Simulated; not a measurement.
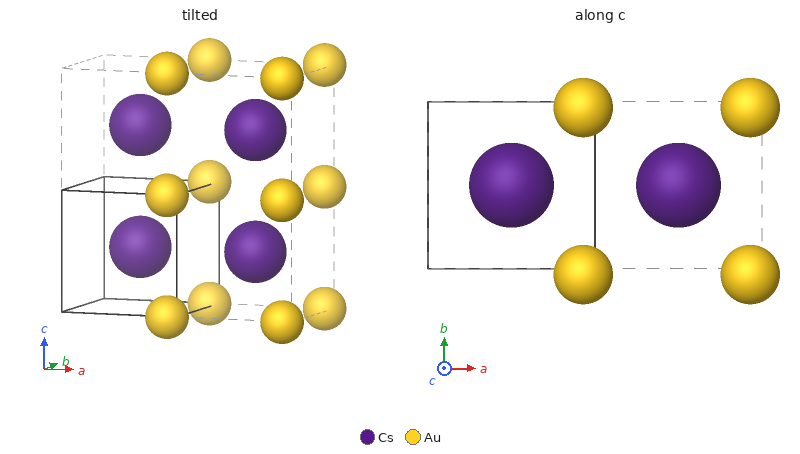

This spheres-only model is shown slightly off an axis and along the c axis. Shown are 2×1×2 repeats of the simulation cell, one of them outlined in solid lines.

Input used:
```yaml
crystal:
  lattice:
    - [4.258, 0.0, 0.0]
    - [0.0, 4.258, 0.0]
    - [0.0, 0.0, 4.258]
  atoms:
    - { symbol: Cs, position: [0.5, 0.5, 0.5] }
    - { symbol: Au, position: [-0.070455613, -0.0352278065, 0.0] }
basis:
  ecutwfc: 420
kpoints:
  mp_grid: { grid: [6, 6, 6] }
hamiltonian:
  xc: pbe
scf:
  occupations: { method: gaussian, width: 0.05 }
output:
  forces: true
  stress: true
  eigenvalues: true
```
Run as:
```sh
dft run input.yaml --threads 1 --pin off --max-ram 1228MiB --backend cpu --events-out ev --progress --plain --runs-dir out
```

The numbers come from DFT PBE, scalar-relativistic, plane waves, PAW, using plane-wave cutoff 420 eV, a 6×6×6 grid in reciprocal space, Gaussian smearing of 0.05 eV, no spin polarisation.

Question: What does the calculation say: metal or gapped?

Answer: A semiconductor at this level, with a gap of 1.16 eV on the k-mesh (the true edges may lie between mesh points, so the gap can be somewhat smaller).

Question: Give the pressure and its sign.

Answer: The computed pressure is 1.4 GPa (compressed: it would expand).

Starting structure: a measured structure from the Crystallography Open Database. The cell was then strained or its atoms displaced on purpose. The program was used for an electronic-structure calculation on it.

Cost: the PBE single point behind this (2 atoms in its input) took 12 s of wall time on one thread (processor not recorded). The program was a development build.
